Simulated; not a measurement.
Band-structure calculation, with input and output: TiO$_{2}$ (part 1 of 2)

The run: band-structure calculation of TiO$_{2}$ (6 atoms in the cell). Method and program: DFT PBE+U, scalar-relativistic, plane waves, PAW, Ueff = 4 eV on Ti d, spin-polarised.

The structure derives from a Materials Project entry. Figures and captions count atoms from 1; the log counts them from 0 in places.

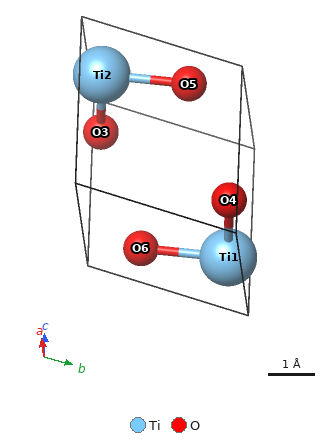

**Figure 1.** The input geometry (ball-and-stick view of the cell of the calculation, seen at an oblique angle; atoms are numbered from 1 in the order of the input).

**Summary**

```csv
quantity,value
outcome,converged
space group (tolerance 0.01 Å),I4₁/amd (141)
electrons treated,48
free energy,−7270.8399 eV
Fermi energy,8.588 eV
gap on the k-point mesh,2.65 eV
gap on the band path,2.62 eV
net moment of the cell,0.00 μB
integrated absolute moment,0.00 μB
pressure,3.17 GPa
largest force (length of the vector),0.042 eV/Å
hardware,"1 thread of AMD EPYC (Zen 3), 189 GiB of memory available, shared host"
wall time,4.7 min
peak memory,1.4 GiB
```

**Remarks**

The electronic state found may not be the lowest one. The program warns: starting moments were lost or changed.

**The input**
```yaml
crystal:
  lattice:
    - [2.6862131167, -2.6862804191, -0.0195708549]
    - [2.6862131167, 2.6862804191, -0.0195708549]
    - [-2.6489319062, 0.0, 4.8689975849]
  atoms:
    - { symbol: Ti, position: [0.1251059418, 0.8748940582, 0.25], spin: 1.0 }
    - { symbol: Ti, position: [0.8748940582, 0.1251059418, 0.75], spin: 1.0 }
    - { symbol: O, position: [0.3314172325, 0.0816314283, 0.6629499159] }
    - { symbol: O, position: [0.6685827675, 0.9183685717, 0.3370500841] }
    - { symbol: O, position: [0.9183685717, 0.6685827675, 0.8370500841] }
    - { symbol: O, position: [0.0816314283, 0.3314172325, 0.1629499159] }
basis:
  ecutwfc: 420
kpoints:
  mp_grid: { grid: [8, 8, 6] }
  band_path:
    path:
      - [[0.0, 0.0, 0.0], [0.0, 0.0, 0.5], [-0.42329207, 0.42329207, 0.5]]
      - [[-0.57670793, -0.42329207, 0.5], [-0.5, -0.5, 0.5], [0.0, 0.0, 0.0], [-0.5, 0.5, 0.0]]
      - [[-0.5, 0.0, 0.5], [0.0, 0.0, 0.0], [-0.5, 0.0, 0.0]]
    npoints: 14
hamiltonian:
  xc: pbe
  hubbard: { sites: [{ species: Ti, l: d, u_eff: 4.0 }] }
scf:
  occupations: { method: gaussian, width: 0.02 }
  n_extra_bands: 15
output:
  forces: true
  stress: true
  eigenvalues: true
  populations: true
  dos: { projected: true, de: 0.02, nscf_kmesh: { grid: [12, 12, 9] } }
  bader: true
  write_density: true
  write_potential: true
  elf: true
  volumetric_format: npy
magnetization:
  spin_polarized: true
```

Launched with:
```bash
dft run input.yaml --threads 1 --pin off --max-ram 2560MiB --backend cpu --events-out ev --progress --plain --runs-dir out
```

**The program's output**
```
Ti: projections on atomic orbitals take those of the free atom [Ne] 3s2 3p6 3d2 4s2, of charge +0.00 (hamiltonian.pseudopotentials.projection_atoms); the dataset's partial waves leave at most 4.1e-7 of an orbital's norm unspanned inside its sphere
O: projections on atomic orbitals take those of the free atom [He] 2s2 2p4, of charge +0.00 (hamiltonian.pseudopotentials.projection_atoms); the dataset's partial waves leave at most 1.9e-8 of an orbital's norm unspanned inside its sphere
scf.n_extra_bands = 15 over 24 filled bands (N_el = 48.0): the run solves 39 bands
Engine: dft, x86_64-unknown-linux-gnu
Pseudopotentials: kind: paw
Pseudopotential: Ti, paw, valence charge 12, recommended cutoff 420 eV (normal), Ti.paw
Pseudopotential: O, paw, valence charge 6, recommended cutoff 420 eV (normal), O.paw
Functional definition: PBE
  parameter kappa = 0.804
  parameter beta = 0.06672455060314922
  exchange = pbe_x(kappa = kappa, mu = beta*pi^2/3)
  correlation = pbe_c(beta = beta)
Crystal: 6 atoms, lattice volume = 69.990 Å³
Basis set: ecut = 420 eV, 1365 PW (Γ), exchange–correlation on 54×54×80 points (8 copies of the dense FFT grid, shifted against one another)
Bands: 39, of which v1, the nominal top of the filled ones, is band 24 counted from 1 (23 counted from 0)
Symmetry: 4 space group operations
Space group: C2/c (ITA 15), of the structure as read, at distance tolerance 4.1e-5 Å
Magnetic group: BNS 15.85 (UNI 92), of the structure as read, at distance tolerance 4.1e-5 Å
k-points: 114 of 384
Non-local potential: Ti, projectors of the file, l = 0: 3, l = 1: 2, l = 2: 3, l = 3: 1
Non-local potential: O, projectors of the file, l = 0: 2, l = 1: 2, l = 2: 1
PAW form: soft (Blöchl's): semilocal exchange-correlation on the pseudo side does not see the compensation charge
PAW one-centre angular grid: Ti, 590 points (default); XC on 64 Gauss nodes
PAW one-centre angular grid: O, 110 points (default); XC on 64 Gauss nodes
Initial density: superposition of atomic densities (chi_scale 0.1, normalization cell, long waves kept (reshape's long-wave potential 0.00 eV rms))
Starting moments: Σ|m| = 2 μB on 2 of 6 sites
Initial wavefunctions: pseudopotential atomic-orbital guess
Functional: x = pbe(κ = 0.804, μ = 0.2195149727645171), c = pbe(β = 0.06672455060314922)
SCF iter   1: F=—  HF=-7271.065985 eV  |F-HF|=—  |Δ(HF+E_count)|=         —  Δρ=6.50e-2 (↑6.50e-2 ↓5.63e-2)  dr2=6.02e0  dr2_m=1.09e0  M=0.000 μB ∫|m|=0.711 μB  β_m=0.30  ethr=3.10e-3  ⟨swp⟩=6.2  Hψ=31960  notcnv=0  defer=273
preconditioner: auto → Resta (q_TF=auto, 2.562 Å⁻¹)  ε∞=4.2  [insulator: Δε(μ)=2.740 eV  Ē_g=14.066 eV  σ=0.020 eV  W_gap=1.00  n_scr=22 (ndim 8)  ℏωp=25.1 eV  f_vac=0.000  D(μ)=0.00/eV (n_scr^D=0)  ε∞_Penn≈4.2]
spin=Collinear: Resta preconditioning applied to the charge; magnetization (m = ρ↑ − ρ↓) channel mixes plain (no charge-response kernel on spin).
SCF iter   2: F=—  HF=-7270.448505 eV  |F-HF|=—  |Δ(HF+E_count)|=   6.17e-1  Δρ=3.69e-2 (↑3.27e-2 ↓3.69e-2)  dr2=1.03e0  dr2_m=5.19e-1  M=0.000 μB ∫|m|=0.738 μB  β_m=0.30  ethr=3.10e-3  ⟨swp⟩=2.8  Hψ=15643  notcnv=0  defer=1963
SCF iter   3: F=—  HF=-7270.572423 eV  |F-HF|=—  |Δ(HF+E_count)|=   1.24e-1  Δρ=2.75e-2 (↑2.28e-2 ↓2.75e-2)  dr2=4.50e-1  dr2_m=2.79e-1  M=0.000 μB ∫|m|=0.644 μB  β_m=0.30  ethr=2.15e-3  ⟨swp⟩=1.9  Hψ=9025  notcnv=0  defer=1963
SCF iter   4: F=—  HF=-7270.674187 eV  |F-HF|=—  |Δ(HF+E_count)|=   1.02e-1  Δρ=1.96e-2 (↑1.96e-2 ↓1.35e-2)  dr2=4.40e-2  dr2_m=1.69e-1  M=0.000 μB ∫|m|=0.494 μB  β_m=0.30  ethr=9.38e-4  ⟨swp⟩=2.1  Hψ=11221  notcnv=0  defer=1963
SCF iter   5: F=—  HF=-7270.734093 eV  |F-HF|=—  |Δ(HF+E_count)|=   5.99e-2  Δρ=1.31e-2 (↑1.31e-2 ↓1.18e-2)  dr2=1.05e-2  dr2_m=9.54e-2  M=0.000 μB ∫|m|=0.421 μB  β_m=0.30  ethr=9.17e-5  ⟨swp⟩=2.1  Hψ=12432  notcnv=0  defer=1939
SCF iter   6: F=—  HF=-7270.780046 eV  |F-HF|=—  |Δ(HF+E_count)|=   4.60e-2  Δρ=9.72e-3 (↑9.19e-3 ↓9.72e-3)  dr2=1.69e-3  dr2_m=5.68e-2  M=0.000 μB ∫|m|=0.351 μB  β_m=0.30  ethr=2.18e-5  ⟨swp⟩=2.3  Hψ=13762  notcnv=0  defer=1938
SCF iter   7: F=—  HF=-7270.803449 eV  |F-HF|=—  |Δ(HF+E_count)|=   2.34e-2  Δρ=7.46e-3 (↑7.27e-3 ↓7.46e-3)  dr2=2.82e-4  dr2_m=3.47e-2  M=0.000 μB ∫|m|=0.292 μB  β_m=0.30  ethr=3.53e-6  ⟨swp⟩=2.2  Hψ=12564  notcnv=0  defer=1938
Mixer restart at iter 7: flushing history
spin-set hold released at iteration 7 (site moments contracting): the magnetisation degrees of freedom join the quasi-Newton model from the next iteration; the mixer history was flushed
SCF iter   8: F=—  HF=-7270.816784 eV  |F-HF|=—  |Δ(HF+E_count)|=   1.33e-2  Δρ=5.88e-3 (↑5.77e-3 ↓5.88e-3)  dr2=1.80e-4  dr2_m=2.17e-2  M=0.000 μB ∫|m|=0.243 μB  β_m=0.61  ethr=5.87e-7  ⟨swp⟩=2.3  Hψ=12223  notcnv=0  defer=1938
SCF iter   9: F=—  HF=-7270.838957 eV  |F-HF|=—  |Δ(HF+E_count)|=   2.22e-2  Δρ=1.37e-3 (↑1.28e-3 ↓1.37e-3)  dr2=2.63e-5  dr2_m=1.12e-3  M=0.000 μB ∫|m|=0.061 μB  β_m=0.82  ethr=3.75e-7  ⟨swp⟩=3.2  Hψ=17043  notcnv=0  defer=1938
SCF iter  10: F=—  HF=-7270.839955 eV  |F-HF|=—  |Δ(HF+E_count)|=   9.98e-4  Δρ=3.85e-4 (↑3.85e-4 ↓1.72e-4)  dr2=1.76e-4  dr2_m=1.69e-5  M=0.000 μB ∫|m|=0.007 μB  β_m=0.77  ethr=5.47e-8  ⟨swp⟩=3.1  Hψ=16419  notcnv=0  defer=1938
SCF iter  11: F=—  HF=-7270.839981 eV  |F-HF|=—  |Δ(HF+E_count)|=   2.66e-5  Δρ=3.78e-4 (↑2.57e-4 ↓3.78e-4)  dr2=2.56e-4  dr2_m=3.01e-6  M=0.000 μB ∫|m|=0.003 μB  β_m=0.57  ethr=5.47e-8  ⟨swp⟩=3.0  Hψ=15226  notcnv=0  defer=1938
SCF iter  12: F=—  HF=-7270.839934 eV  |F-HF|=—  |Δ(HF+E_count)|=   4.70e-5  Δρ=2.67e-5 (↑2.04e-5 ↓2.67e-5)  dr2=2.87e-7  dr2_m=1.61e-7  M=0.000 μB ∫|m|=0.001 μB  β_m=0.70  ethr=5.47e-8  ⟨swp⟩=2.5  Hψ=12848  notcnv=0  defer=1938
iter 13 did not close the SCF: its close was put off for a magnetic moment that had not settled (scf_convergence_deferred on its scf_iter line)
SCF iter  13: F=-7270.839935 eV  HF=-7270.839935 eV  |F-HF|=8.69e-9  |Δ(HF+E_count)|=   3.23e-7  Δρ=6.64e-6 (↑4.80e-6 ↓6.64e-6)  dr2=2.48e-8  dr2_m=8.82e-9  M=0.000 μB ∫|m|=0.000 μB  β_m=0.83  ethr=2.08e-10  ⟨swp⟩=14.3  Hψ=59854  notcnv=0
iter 14 did not close the SCF: its close was put off for a magnetic moment that had not settled (scf_convergence_deferred on its scf_iter line)
SCF iter  14: F=-7270.839935 eV  HF=-7270.839935 eV  |F-HF|=1.11e-10  |Δ(HF+E_count)|=   1.97e-8  Δρ=6.74e-7 (↑6.74e-7 ↓5.14e-7)  dr2=4.59e-10  dr2_m=1.08e-10  M=0.000 μB ∫|m|=0.000 μB  β_m=0.91  ethr=5.17e-11  ⟨swp⟩=5.4  Hψ=39820  notcnv=0
SCF iter  15: F=-7270.839935 eV  HF=-7270.839935 eV  |F-HF|=2.18e-11  |Δ(HF+E_count)|=  3.39e-10  Δρ=1.37e-7 (↑1.37e-7 ↓1.10e-7)  dr2=3.78e-11  dr2_m=1.70e-12  M=0.000 μB ∫|m|=0.000 μB  ethr=1.00e-12  ⟨swp⟩=3.9  Hψ=34373  notcnv=0
SCF 1 converged in 15 iterations: F = -7270.839935 eV  dr2 = 3.78e-11
  greatest PAW one-centre occupation: 0.999 electrons in one spin orbital (limit 2), on the Ti atom at site 1 (counted from 0), in its partial waves of l = 0
```

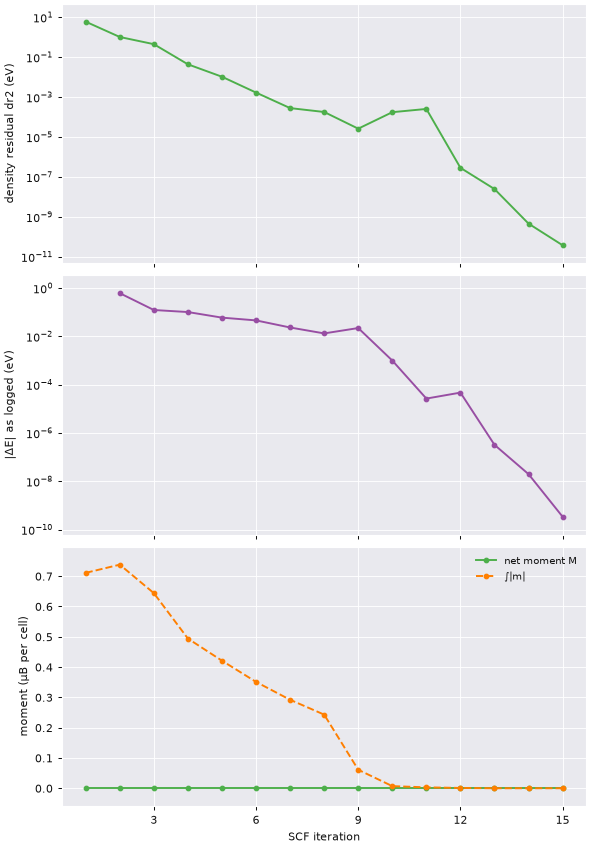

**Figure 2.** Convergence of the self-consistent field: density residual dr2, size of the energy change and magnetic moment against the SCF iteration. The residual comes down, with one marked jump up, by a factor of about 7, at step 10. The net moment stays at 0.0 μB per cell, and ∫|m| falls to zero.

```
WARN: the starting moments were not kept: the SCF closed with an absolute magnetisation of 1.6e-6 μB, where they sum to 2 μB in size (2 sites). That is at most 0.1 of that sum. Measured as dr2_m measures the in/out step, that magnetisation stands 5.0e-13 eV from none, at or under the dr2_threshold of 1.0e-7 eV: it is no larger than a step whose dr2_m would equal this threshold. The system may hold no moment; this SCF shows only that its start led to no more than that. To try another start: raise the starting moments (crystal.atoms[].spin, magnetization.per_species, magnetization.initial_magnetization, or on a non-collinear deck that types none of these the spinor_matrix: blocks that start its atoms; where the total moment is fixed, keep their sum and leave initial_magnetization as it is; typed ones take the place of any that the run laid by itself, positive ones on a crystal's lanthanoids without a Hubbard term where scf.initial_density.shell_occupations: [] is typed) or, if the notice of its spin-set hold's release reads "site moments contracting" or "site moments show no strong build", lengthen the hold (scf.mixing.spin_hold: { on: { confirm: 4 } }). Each may lead to a state that holds a moment. A second SCF, from the converged charge density, with the starting moments and any scf.initial_density.shell_occupations laid on it anew, would have followed, and was not run: the deck does not ask for one (magnetization.retry_lost_moments is false, the default). To let it run, set magnetization.retry_lost_moments: true and run the deck again, where that key's refused combinations let it; where memory then withholds it, that run's warning says so.
NSCF: frozen V_eff on 101 k-points
NSCF: frozen V_eff on 355 k-points
SCF converged after 15 iterations
Magnetization: 0.0000 μB (24.0000 up, 24.0000 down)
Absolute magnetization: 0.0000 μB (∫|ρ↑−ρ↓|, with the PAW one-centre terms)
Spin contamination: 0.0000 ħ² per cell (⟨S²⟩ above its minimum at these occupations)
```
